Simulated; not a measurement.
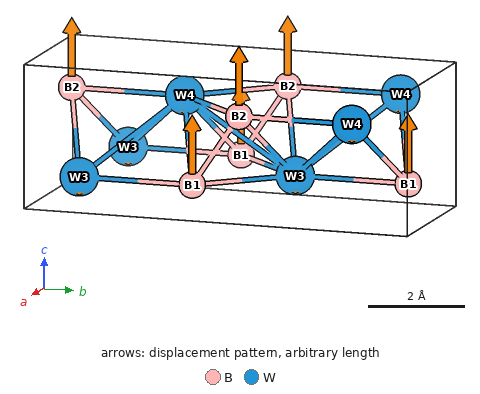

One vibrational mode of crystalline BW at the zone centre. The orange arrows are the displacements of the atoms (eigenvector over the root of the mass), of arbitrary overall length and sign. The picture is a ball-and-stick view of the conventional cell (2 times the calculation's cell), seen slightly off an axis. Lengths and directions refer to the drawn axes.

Computed with DFT PBE, scalar-relativistic, plane waves, PAW.

Input file:
```yaml
crystal:
  lattice:
    - [1.5903924704, -4.2578145791, 0.0]
    - [1.5903924704, 4.2578145791, 0.0]
    - [0.0, 0.0, 3.1012588037]
  atoms:
    - { symbol: B, position: [0.5609453429, 0.4390546571, 0.25] }
    - { symbol: B, position: [0.4390546571, 0.5609453429, 0.75] }
    - { symbol: W, position: [0.8556006337, 0.1443993663, 0.25] }
    - { symbol: W, position: [0.1443993663, 0.8556006337, 0.75] }
basis:
  ecutwfc: 420
kpoints:
  mp_grid: { grid: [14, 14, 14] }
hamiltonian:
  xc: pbe
scf:
  occupations: { method: fermi_dirac, width: 0.15 }
output:
  eigenvalues: true
phonons:
  method: dfpt
  eigenvectors: true
```

Run as
```bash
dft run input.yaml --threads 1 --pin off --max-ram 3072MiB --backend cpu --events-out ev --progress --plain --runs-dir out
```

The frequencies depend somewhat on the k-mesh and the smearing.

**What mode is this, and where does it lie in the spectrum?**

This is the B₁u mode at 59.5 meV, optical level 5 of 9, counted from below, infrared-active by symmetry. The B sublattice moves against the W sublattice, along c; the kinetic energy is shared as B 94 %, W 6 %. In this calculation the crystal has no gap, so free carriers would screen its infrared response.

Cost: the PBE phonon run behind this took 4.6 min on one thread of Arm Neoverse V1, with a peak memory of 1.5 GiB. The host was shared, so the time is rough. The program was a development build.
